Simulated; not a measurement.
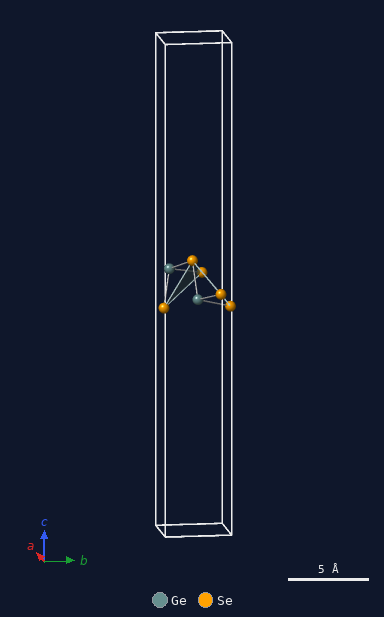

The structure above is drawn in polyhedral style and viewed from a general direction. One simulation cell is framed, with atoms on its boundary repeated. A few atoms beyond the faces are included.

Describe the crystal.

The solid is GeSe. Cell content 2 Ge, 2 Se; Z = 2. The coordination, counted out to bonding distance, is Ge 3 and Se 3.

The initial geometry was a structure based on an entry of the Crystallography Open Database, from which a slab or single sheet was cut. The geometry is the end of a relaxation with DFT PBE+D3(BJ), scalar-relativistic, plane waves, PAW.

Cost: a run of the PBE+D3(BJ) cell relaxation behind this (4 atoms in its input) took 63 s on 2 threads of AMD EPYC 9R45 (Zen 5), with a peak memory of 0.89 GiB. The host was shared, so the time is rough. The program was a development build.
